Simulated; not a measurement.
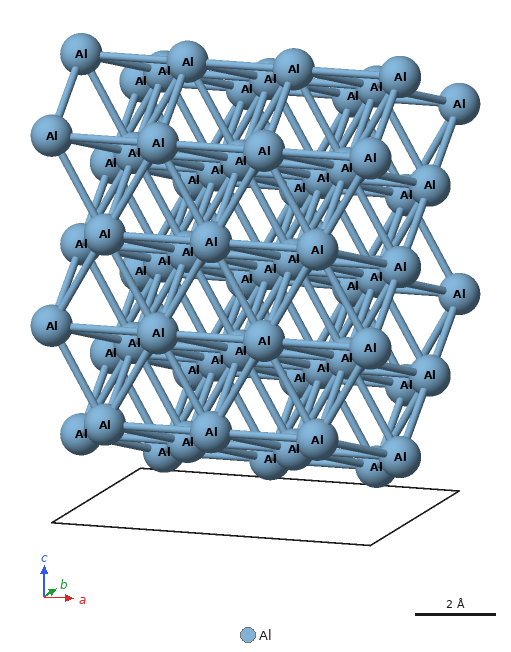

The starting point is a (2 1 1) slab of Al as cut from the relaxed bulk. Style: ball-and-stick. Shown: the 3 × 1 repeat of the cell, outlined in the plane, without the vacuum, slightly off an axis.

The calculation used an electronic-structure code, DFT PBEsol, scalar-relativistic, plane waves, PAW. Set-up: plane-wave cutoff 420 eV; occupations gaussian; smearing width 0.1 eV; no spin polarisation. The k-mesh is chosen for each cell (12×5×41, 12×5×1).

Now this is done to it. The atoms of the slab are relaxed at the bulk's in-plane cell.

The input:
```yaml
crystal:
  lattice:
    - [2.839427007, 0.0, 0.0]
    - [0.0, 6.955147329, 0.0]
    - [0.0, 0.0, 25.6557356544]
  atoms:
    - { symbol: Al, position: [0.5, 0.6666666667, 0.2923322917] }
    - { symbol: Al, position: [0.0, 0.3333333333, 0.3242811699] }
    - { symbol: Al, position: [0.5, 0.0, 0.3562300481] }
    - { symbol: Al, position: [0.0, 0.6666666667, 0.3881789263] }
    - { symbol: Al, position: [0.5, 0.3333333333, 0.4201278045] }
    - { symbol: Al, position: [0.0, 0.0, 0.4520766827] }
    - { symbol: Al, position: [0.5, 0.6666666667, 0.4840255609] }
    - { symbol: Al, position: [0.0, 0.3333333333, 0.5159744391] }
    - { symbol: Al, position: [0.5, 0.0, 0.5479233173] }
    - { symbol: Al, position: [0.0, 0.6666666667, 0.5798721955] }
    - { symbol: Al, position: [0.5, 0.3333333333, 0.6118210737] }
    - { symbol: Al, position: [0.0, 0.0, 0.6437699519] }
    - { symbol: Al, position: [0.5, 0.6666666667, 0.6757188301] }
    - { symbol: Al, position: [0.0, 0.3333333333, 0.7076677083] }
basis:
  ecutwfc: 420
kpoints:
  mp_grid: { grid: [12, 5, 1] }
hamiltonian:
  xc: pbesol
scf:
  occupations: { method: gaussian, width: 0.1 }
output:
  forces: true
  eigenvalues: true
  write_density: true
  write_potential: true
  elf: true
  volumetric_format: npy
relax:
  adjacent_minimum: "off"
  f_tol: 0.02
  max_steps: 60
efield:
  axis: 3
  dipole_correction: true
  ramp_width: 0.04
```

Command:
```bash
dft run input.yaml --threads 1 --pin off --max-ram 2560MiB --backend cpu --events-out ev --progress --plain --runs-dir out
```

> Predict the response.

The surface energy (mean of the two faces) falls from 1.13 to 1.12 J/m². The top spacing, between the Al and Al planes, goes from 0.82 to 0.79 Å (−3.2 %), the bottom one (Al to Al) from 0.82 to 0.79 Å (−3.2 %). The cell doesn't change. The largest moves relative to the structure's centre, 0.10 Å, are those of Al3 and Al12. Al3 goes along the normal (−c). Some distances before and after: Al–Al 2.839 → 2.790 to 2.906 Å.

The changed structure in the same view:

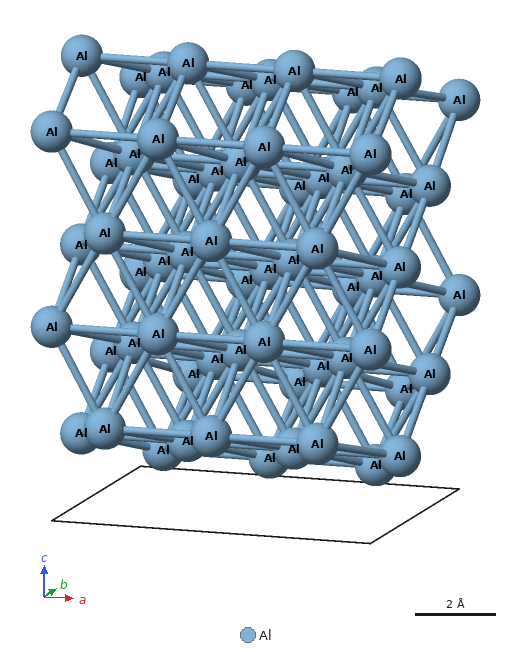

Wall time of the runs, where recorded: PBEsol single point (2 runs), 6.4 to 30 s each; PBEsol relaxation (14 atoms), 2 min. They ran on one thread of Arm Neoverse V2. The times give a sense of scale, and aren't a controlled comparison. The hosts were shared with other jobs. The program was a development build.
